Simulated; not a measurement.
Si15C16 (cell charge −4, with a compensating background) (cell with a defect)

```cif
data_structure
_symmetry_space_group_name_H-M 'P 1'
_symmetry_Int_Tables_number 1
_cell_length_a 7.5462
_cell_length_b 7.5462
_cell_length_c 7.5462
_cell_angle_alpha 109.471
_cell_angle_beta 109.471
_cell_angle_gamma 109.471
_cell_volume 330.80
loop_
_atom_site_label
_atom_site_type_symbol
_atom_site_fract_x
_atom_site_fract_y
_atom_site_fract_z
_atom_site_occupancy
Si1 Si 0.50062 0.25627 0.00010 1
Si2 Si 0.75026 0.99952 0.00011 1
Si3 Si 0.75026 0.49951 0.50011 1
Si4 Si 0.00701 0.49951 0.25047 1
Si5 Si 0.25026 0.25628 0.25046 1
Si6 Si 0.49351 0.99313 0.24336 1
Si7 Si 0.74386 0.74275 0.24335 1
Si8 Si 0.00702 0.74988 0.00011 1
Si9 Si 0.50062 0.49951 0.75685 1
Si10 Si 0.75665 0.24915 0.74974 1
Si11 Si 0.99990 0.24915 0.50650 1
Si12 Si 0.25026 0.99951 0.50011 1
Si13 Si 0.49350 0.74276 0.49372 1
Si14 Si 0.99990 0.00590 0.74974 1
Si15 Si 0.25026 0.74988 0.75688 1
C1 C 0.25025 0.49952 0.27043 1
C2 C 0.50282 0.25226 0.25267 1
C3 C 0.75007 0.99932 0.24736 1
C4 C 0.75044 0.49951 0.74754 1
C5 C 0.99770 0.49952 0.50030 1
C6 C 0.25026 0.24695 0.50029 1
C7 C 0.49751 0.99932 0.49992 1
C8 C 0.75007 0.74676 0.49992 1
C9 C 0.00301 0.75207 0.25267 1
C10 C 0.52058 0.49951 0.00010 1
C11 C 0.75044 0.24695 0.00010 1
C12 C 0.97993 0.22918 0.72978 1
C13 C 0.25026 0.99969 0.74755 1
C14 C 0.50282 0.75208 0.75286 1
C15 C 0.99770 0.99969 0.00011 1
C16 C 0.25026 0.76982 0.00012 1
```

The program warned that a starting moment wasn't kept; spin-polarised, but the moments vanished.

Level of theory: DFT PBEsol, scalar-relativistic, plane waves, PAW.

In a PAW calculation such maps are meaningful between the atoms, not at the nuclei.

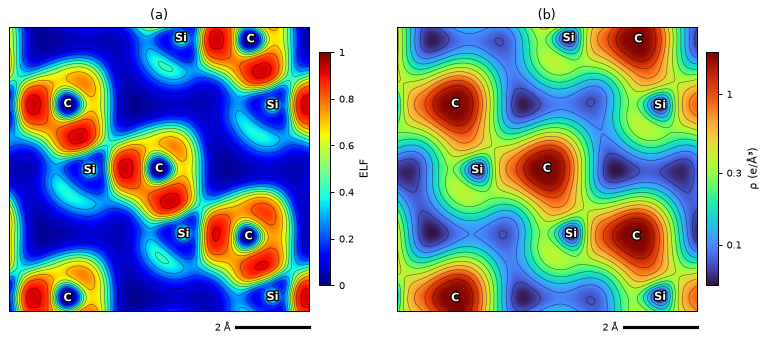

Figure 1. (a) electron localisation function; (b) valence electron density on the (010) plane of the calculation cell.

### Describe what can be read from this map.

- Atoms in the plane: Si and C.
- Si–C (1.79 Å): ρ at the midpoint is about 1 e/Å³; the ELF peaks at about 0.90 between the atoms (localised, covalent bonding).
- Si–C (1.91 Å): ρ at the midpoint is about 0.86 e/Å³; the ELF peaks at about 0.95 between the atoms: a shared electron pair.
- Between the atoms the lowest density in this plane is 0.05 e/Å³.

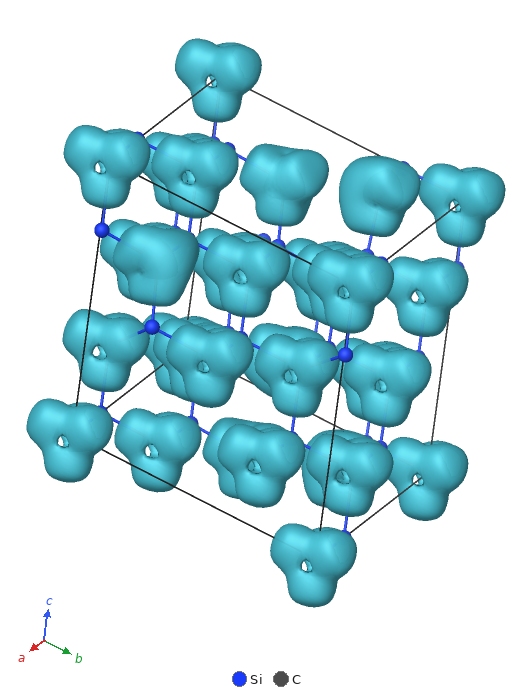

Figure 2. Isosurface of the ELF at 0.7 (cyan), seen slightly off an axis. Only the valence region is drawn (cores and ρ < 0.01 e/Å³ removed). Sticks mark near contacts.

### Identify the bonds, lone pairs and shells in this picture.

At this value the surface marks out 16 regions on C in which the atom's valence shell and bonds are merged, counted in one cell of 31 atoms. Regions shared between cells count once.


 Si–C (1.87 Å): the ELF peaks at about 0.95 between the atoms (a shared electron pair).

### Metal or insulator at this level of theory?

It is gapped, with a Kohn–Sham gap of 1.1 eV at the computed k-points (the band edges may lie off the mesh, which would make the gap smaller).

The PBEsol relaxation behind this (31 atoms in its input) took 12 s of wall time on 8 threads of Intel Xeon Platinum 8581C (Emerald Rapids), with a peak memory of 1.5 GiB. Command: `dft run input.yaml --threads 8 --pin off --max-ram 16384MiB --backend cpu --events-out ev --progress --plain --runs-dir out`. The host was shared with other jobs. The program was a development build.
